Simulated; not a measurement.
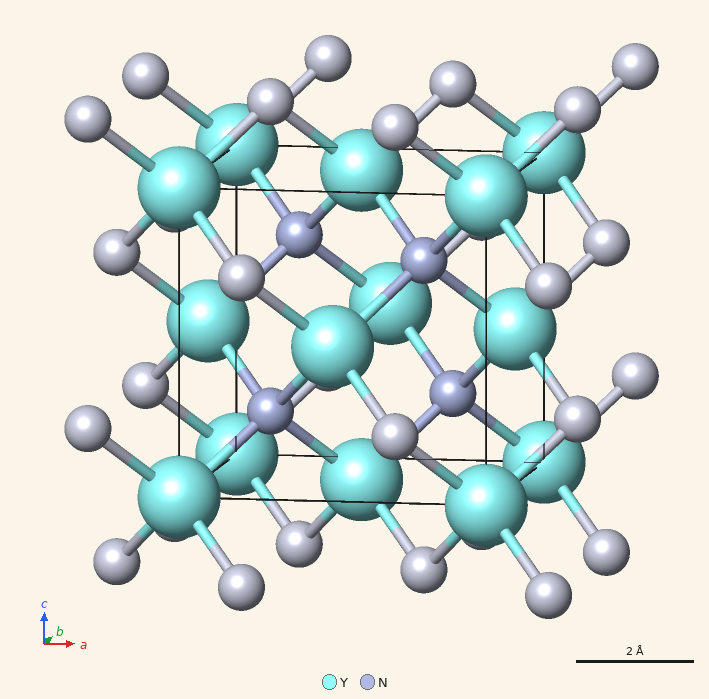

This ball-and-stick model is shown slightly off an axis. The conventional unit cell is drawn as a box. Periodic images bonded to atoms of the box are shown as well, in fainter colours. Cell: a = 5.374 Å, b = 5.374 Å, c = 5.374 Å, α = 90.00°, β = 90.00°, γ = 90.00°.

Give a description of the structure.

It has the composition YN. Symmetry: F-43m (No. 216), face-centred cubic lattice. It belongs to the family called zinc blende (sphalerite type). Counting shared atoms by their share gives 4 Y, 4 N, or 8 atoms. The neighbours of Y are four N in a tetrahedral arrangement at about 2.3 Å. N is linked to four Y in a tetrahedral arrangement at about 2.3 Å. The bonds build a three-dimensional framework.

The structure was taken from a structure listed in the Materials Project. The cell was then strained or its atoms displaced on purpose. It was run through an electronic-structure code as a DFT input.

At this level of theory the cell isn't at rest (stretched, at -8 GPa), so its distances can differ from those at equilibrium, the more so the softer the solid.

The PBEsol single point behind this (2 atoms in its input) needed 4.9 s on one thread (processor not recorded). The command was `dft run input.yaml --threads 1 --pin off --max-ram 1331MiB --backend cpu --events-out ev --progress --plain --runs-dir out`. The program was a development build.
